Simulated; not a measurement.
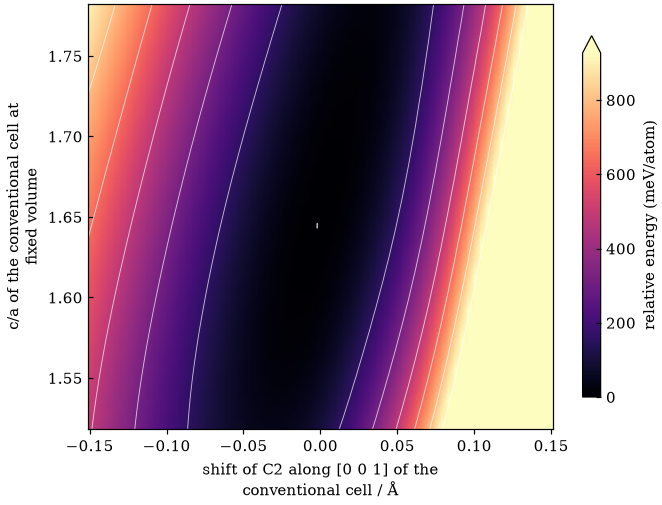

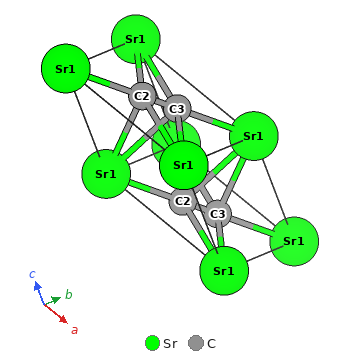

Energy landscape of SrC2 (I4/mmm, No. 139; 3 atoms in the cell). 
- The energy is mapped over a free internal coordinate and the cell.
- Coordinates scanned: (1) shift of C2 along [0 0 1] of the conventional cell, Cartesian (0 0 1), its symmetry partners moved as symmetry demands (measured in the relaxed cell); (2) c/a of the conventional cell at fixed volume.
- Nothing is relaxed (all other coordinates fixed).
- The scan uses a 7 × 7 grid.
- Points are written as (first, second).
- All energies are given in meV/atom relative to the lowest grid point.
- Level of theory: DFT PBE, scalar-relativistic, plane waves, PAW. Settings: cutoff 520 eV, k-mesh 10×10×10, gaussian smearing 0.05 eV, no spin polarisation.

In the figure: a smooth colour map with a few white contour lines, one colour for all values above the top of the scale. Between grid points the surface is interpolated. The second picture is the structure at the lowest point

Describe this landscape.

The lowest grid point is at (0.000 Å, 1.650). The highest grid point, (0.151 Å, 1.518), lies 3421 meV/atom above the lowest.

Time for the 49 points that were run: 4.5 min on 1 thread of Arm Neoverse V2, with other jobs on the host.
